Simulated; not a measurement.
**Ta$_{8}$O$_{19}$F (cell with a defect): density, localisation and related maps**

Input

```
crystal:
  lattice:
    - [0.0, -7.7196492013, 0.0]
    - [1.8645332644, -3.8598246007, -6.5173206419]
    - [7.6787604984, -3.8598246007, -0.0547782483]
  atoms:
    - { symbol: Ta, position: [0.7345401107, 0.208004921, 0.3255221592], spin: 0.333 }
    - { symbol: Ta, position: [0.2272677459, 0.2105107069, 0.3325432486], spin: 0.333 }
    - { symbol: Ta, position: [0.9844859462, 0.207845266, 0.8231828415] }
    - { symbol: Ta, position: [0.4844859462, 0.207845266, 0.8231828415] }
    - { symbol: Ta, position: [0.0155140538, 0.792154734, 0.1768171585] }
    - { symbol: Ta, position: [0.5155140538, 0.792154734, 0.1768171585] }
    - { symbol: Ta, position: [0.2655140538, 0.792154734, 0.6768171585] }
    - { symbol: Ta, position: [0.7655140538, 0.792154734, 0.6768171585] }
    - { symbol: F, position: [0.4792599982, 0.2041004136, 0.3214425594], spin: 0.333 }
    - { symbol: O, position: [0.986898227, 0.2009309452, 0.3252726008] }
    - { symbol: O, position: [0.736898227, 0.2009309452, 0.8252726008] }
    - { symbol: O, position: [0.236898227, 0.2009309452, 0.8252726008] }
    - { symbol: O, position: [0.263101773, 0.7990690548, 0.1747273992] }
    - { symbol: O, position: [0.763101773, 0.7990690548, 0.1747273992] }
    - { symbol: O, position: [0.513101773, 0.7990690548, 0.6747273992] }
    - { symbol: O, position: [0.013101773, 0.7990690548, 0.6747273992] }
    - { symbol: O, position: [0.3887719077, 0.1297051772, 0.0927510074] }
    - { symbol: O, position: [0.8887719077, 0.1297051772, 0.0927510074] }
    - { symbol: O, position: [0.6387719077, 0.1297051772, 0.5927510074] }
    - { symbol: O, position: [0.1387719077, 0.1297051772, 0.5927510074] }
    - { symbol: O, position: [0.3612280923, 0.8702948228, 0.4072489926] }
    - { symbol: O, position: [0.8612280923, 0.8702948228, 0.4072489926] }
    - { symbol: O, position: [0.6112280923, 0.8702948228, 0.9072489926] }
    - { symbol: O, position: [0.1112280923, 0.8702948228, 0.9072489926] }
    - { symbol: O, position: [0.125, 0.5, 0.25] }
    - { symbol: O, position: [0.625, 0.5, 0.25] }
    - { symbol: O, position: [0.375, 0.5, 0.75] }
    - { symbol: O, position: [0.875, 0.5, 0.75] }
  host:
    lattice:
      - [3.8393802492, 0.0, -0.0273891241]
      - [0.0, 3.8598246007, 0.0]
      - [-1.8645332644, 0.0, 6.5173206419]
    atoms:
      - { symbol: Ta, position: [0.646365683, 0.0, 0.792154734] }
      - { symbol: Ta, position: [0.353634317, 0.0, 0.207845266] }
      - { symbol: O, position: [0.6505452015, 0.5, 0.7990690548] }
      - { symbol: O, position: [0.3494547985, 0.5, 0.2009309452] }
      - { symbol: O, position: [0.1855020149, 0.0, 0.8702948228] }
      - { symbol: O, position: [0.8144979851, 0.0, 0.1297051772] }
      - { symbol: O, position: [0.5, 0.0, 0.5] }
basis:
  ecutwfc: 420
  xc_grid: 2
kpoints:
  mp_grid: { grid: [2, 2, 2], shift: [0.0, 0.0, 0.0] }
hamiltonian:
  xc: pbesol
scf:
  occupations: { method: gaussian, width: 0.01 }
output:
  forces: true
  stress: false
  eigenvalues: true
  populations: true
  charged_corrections: { defect_position: [0.48689823, 0.20093095, 0.3252726] }
  write_density: true
  write_potential: true
  elf: true
  volumetric_format: npy
magnetization:
  spin_polarized: true
relax:
  adjacent_minimum: "off"
  f_tol: 0.025
  max_steps: 45
```

Command:

```sh
dft run input.yaml --threads 4 --pin off --max-ram 10240MiB --backend cpu --events-out ev --progress --plain --runs-dir out
```

The fields are those of the run's last geometry, not of the input's.

The program warned that a starting moment wasn't kept; spin-polarised, but the moments vanished.

Computed with DFT PBEsol, scalar-relativistic, plane waves, PAW.

The density is the valence pseudo-density of a PAW calculation; it isn't the true density close to the nuclei.

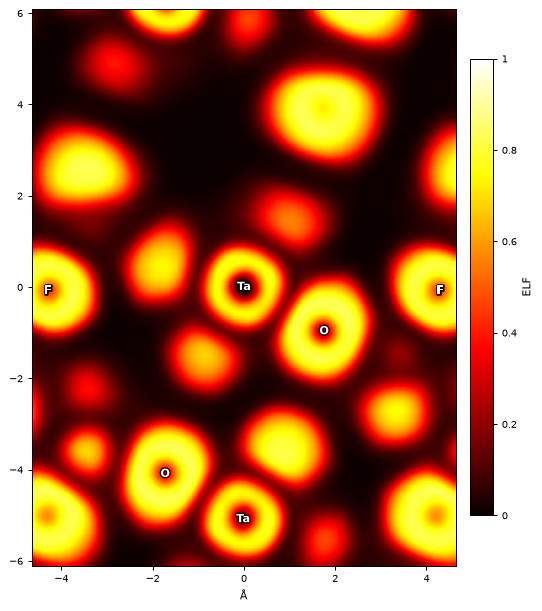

Figure 1. ELF on the (11̄0) plane of the calculation cell.

Read the bonding off the picture.

Answer. The section cuts through Ta, F and O sites.
Atoms just off the plane (Ta, 0.8 Å away and O, 0.3 Å away) can leave unmarked features too.
Ta–O (1.98 Å): the ELF peaks at about 0.80 in the valence shell of O, 0.6 Å from its nucleus, and drops to about 0.20 between the two atoms (no shared electron pair shows on this line).
Ta–O (2.00 Å): the ELF peaks at about 0.85 in the valence shell of O, 0.6 Å from its nucleus, and drops to about 0.20 between the two atoms (no localised pair shows between them).
The features right at Ta lie inside the PAW spheres, where the map follows smoothed inner orbitals and isn't to be read closely.

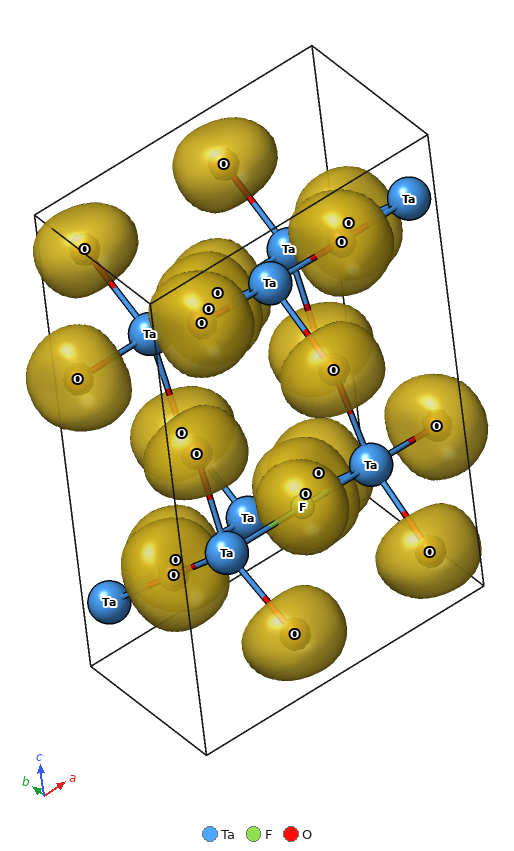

Figure 2. Isosurface of the electron localisation function at 0.6 (yellow), seen slightly off an axis. Only the valence region is drawn (cores and ρ < 0.01 e/Å³ removed). Sticks mark near contacts.

Where are the electrons localised?

Answer. The surface consists of one region wrapped around F (its valence shell) and 19 regions wrapped around O (the valence shell of each), counted in one cell of 28 atoms. Regions shared between cells count once.


Ta–O (1.85 Å): the ELF peaks at about 0.85 in the valence shell of O, 0.6 Å from its nucleus, and drops to about 0.25 between the two atoms (no shared electron pair shows on this line). Ta–F (2.01 Å): the ELF peaks at about 0.80 in the valence shell of F, 0.6 Å from its nucleus, and drops to about 0.15 between the two atoms (no shared electron pair shows on this line).

Does the calculation make it a metal, or give it a gap?

Answer. It has no gap at the Fermi level in this calculation.

Time and hardware: the PBEsol relaxation behind this (28 atoms in its input) took 3.5 min of wall time on 4 threads of Arm Neoverse V1, with a peak memory of 1.8 GiB. The machine was shared, so the time is rough. The program was a development build.
